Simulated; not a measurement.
System: SrPd₂, space group Fd-3m (No. 227).

Structure:
```
Sr Pd
1.0
     0.00000    3.92860    3.92860
     3.92860    0.00000    3.92860
     3.92860    3.92860    0.00000
Sr Pd
2 4
Direct
  0.50000 0.50000 0.50000
  0.75000 0.75000 0.75000
  0.12500 0.12500 0.12500
  0.62500 0.12500 0.12500
  0.12500 0.12500 0.62500
  0.12500 0.62500 0.12500
```

One of the inputs:
```
crystal:
  lattice:
    - [0.0, 3.8285833769, 3.8285833769]
    - [3.8285833769, 0.0, 3.8285833769]
    - [3.8285833769, 3.8285833769, 0.0]
  atoms:
    - { symbol: Sr, position: [0.5, 0.5, 0.5] }
    - { symbol: Sr, position: [0.75, 0.75, 0.75] }
    - { symbol: Pd, position: [0.125, 0.125, 0.125] }
    - { symbol: Pd, position: [0.625, 0.125, 0.125] }
    - { symbol: Pd, position: [0.125, 0.125, 0.625] }
    - { symbol: Pd, position: [0.125, 0.625, 0.125] }
basis:
  ecutwfc: 500
kpoints:
  mp_grid: { grid: [8, 8, 8] }
hamiltonian:
  xc: r2scan
scf:
  occupations: { method: gaussian, width: 0.1 }
output:
  forces: true
  stress: true
  eigenvalues: true
relax:
  adjacent_minimum: "off"
  f_tol: 0.008
  max_steps: 50
  cell: { stress_tol: 0.08, p_target: 8.0 }
```

Launched with:
```bash
dft run input.yaml --threads 1 --pin off --max-ram 2560MiB --backend cpu --events-out ev --progress --plain --runs-dir out
```

Method: volume, enthalpy and cell of a crystal along a series of hydrostatic pressures at zero temperature, keeping its symmetry; changes are against the given cell; the k mesh follows the cell and the gap; plane waves with PAW datasets, Γ-centred k mesh. Level: r2SCAN, no spin polarisation.

wave cutoff 500 eV; occupations Gaussian; k mesh at zero pressure 8×8×8; smearing width at zero pressure 0.1 eV.

The change of b equals the change of a; the change of c equals the change of a.

What does the calculation give for the volume change and change of a against applied pressure? The applied pressure takes the values −3, 0, 3, 8, 15, 30, 60 GPa.

The volume change falls from 3.68 % at applied pressure −3 GPa to −26.73 % at 60 GPa. The change of a falls from 1.21 % at applied pressure −3 GPa to −9.85 % at 60 GPa. The solid is metallic at every point.

```json
{"applied pressure (GPa)": "-3", "volume change (%)": "3.68", "change of a (%)": "1.21"}
{"applied pressure (GPa)": "0", "volume change (%)": "0.00", "change of a (%)": "0.00"}
{"applied pressure (GPa)": "3", "volume change (%)": "-3.04", "change of a (%)": "-1.02"}
{"applied pressure (GPa)": "8", "volume change (%)": "-7.12", "change of a (%)": "-2.43"}
{"applied pressure (GPa)": "15", "volume change (%)": "-11.54", "change of a (%)": "-4.01"}
{"applied pressure (GPa)": "30", "volume change (%)": "-18.30", "change of a (%)": "-6.52"}
{"applied pressure (GPa)": "60", "volume change (%)": "-26.73", "change of a (%)": "-9.85"}
```

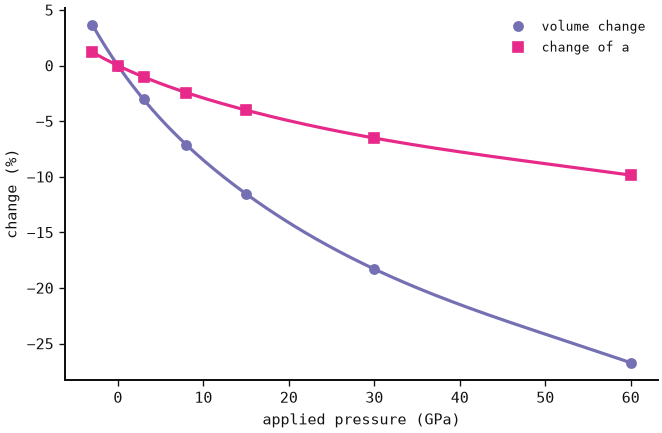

Cost: 7 timed runs behind this (inputs of 6 atoms) took 42 s to 1.9 min of wall time each (median 50 s), on one thread of Arm Neoverse V2 or Intel Xeon 6975P-C (Granite Rapids). Of these: r2SCAN cell relaxation, 1.9 min. The hosts were shared, so the times are rough. The program was a development build.
